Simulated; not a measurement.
Structure data:

```
Ga P
1.0
     4.16241    0.00000    0.00000
     0.00000    4.16241    0.00000
     0.00000    0.00000    5.23248
Ga P
2 2
Direct
  0.00000 0.00000 0.00000
  0.50000 0.50000 0.50000
  0.50000 0.00000 0.25000
  0.00000 0.50000 0.75000
```

Summarise the structure in words.

Chemical formula GaP. The atoms follow space group I-4m2 (No. 119); the Bravais lattice is body-centred tetragonal. The cell comprises 2 formula units: 2 Ga, 2 P. Around each Ga lie four P in a distorted tetrahedral arrangement at 2.46 Å. P is linked to four Ga in a distorted tetrahedral arrangement at 2.46 Å. The bonds build a three-dimensional framework.

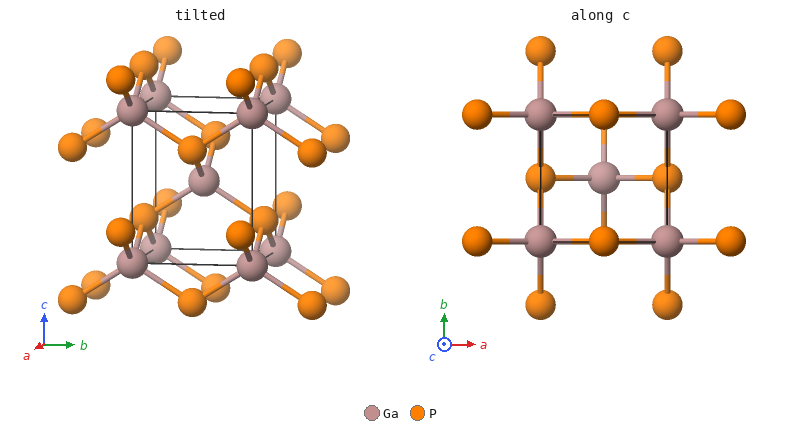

The crystal in a ball-and-stick representation, seen slightly off an axis and along the c axis. The parallelepiped is the conventional unit cell. Some neighbours outside the box are added.

The cell started as a structure as deposited in the Crystallography Open Database. The cell was then strained or its atoms displaced on purpose. The program was used for an electronic-structure calculation on it.

At this level of theory the run's own cell isn't at rest (stretched, at -8 GPa), so its distances can differ from those at equilibrium, the more so the softer the solid.

The r2SCAN single point behind this (2 atoms in its input) took 8.5 s on one thread of Arm Neoverse V2, with a peak memory of 0.47 GiB. The command was `dft run input.yaml --threads 1 --pin off --max-ram 2560MiB --backend cpu --events-out ev --progress --plain --runs-dir out`. The host was shared with other jobs. The program was a development build.
